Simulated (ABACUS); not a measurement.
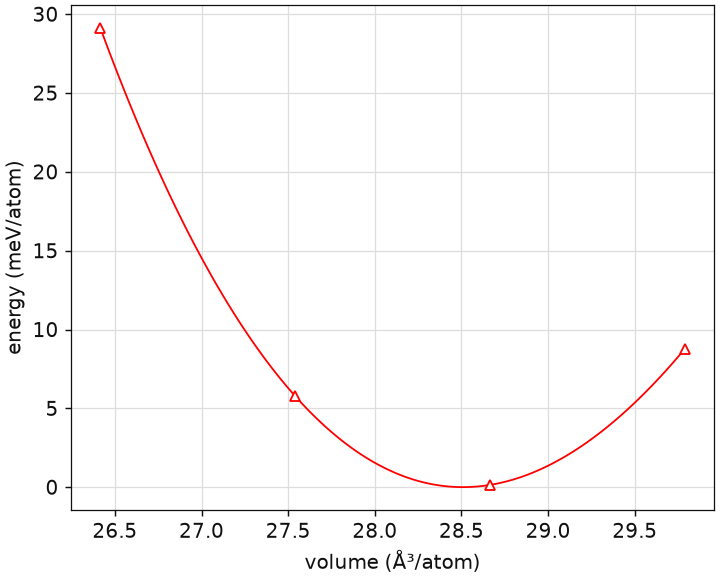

The picture above shows the energy against volume.

How it was computed, with ABACUS 3.10.1: DFT in plane waves or numerical atomic orbitals with pseudopotentials, no spin polarisation; energies at scaled volumes of the given cell, shape and fractions fixed, counted from the fit's minimum, third-order Birch-Murnaghan fit. Level: PBEsol.

Q: For which of these solids was it computed?
A. CdSe, P6_3mc (No. 186)
B. WO₃, Pm-3m (No. 221)
C. Te₂Pt, P-3m1 (No. 164)

A: A, CdSe: energy from 0.14 meV/atom to 29.13 meV/atom, V0 28.51 Å³/atom, B0 52.9 GPa. The others give: WO₃, energy from 0.25 meV/atom to 39.91 meV/atom, V0 13.72 Å³/atom, B0 246 GPa; Te₂Pt, energy from 0.00 meV/atom to 92.64 meV/atom, V0 25.1 Å³/atom, B0 106 GPa.

For CdSe, limits of the calculation: home made orbitals; the atomic fractions, and in a volume scan the shape, are frozen while scaling, which makes layered, chain and framework solids too stiff.

For Te₂Pt, limits of the calculation: spin-orbit coupling left out, heavy elements; the atomic fractions, and in a volume scan the shape, are frozen while scaling, which makes layered, chain and framework solids too stiff.

Cost: 19 of the runs behind this (PBEsol equation of state; inputs of 3 to 4 atoms) took 5.4 s to 2.5 min of wall time each (median 16 s), on 4 MPI ranks of Intel Xeon 6975P-C (Granite Rapids). Launch command of the longest: `OMP_NUM_THREADS=1 mpirun -np 4 abacus > log`. The hosts were shared with other jobs, which can slow a run.
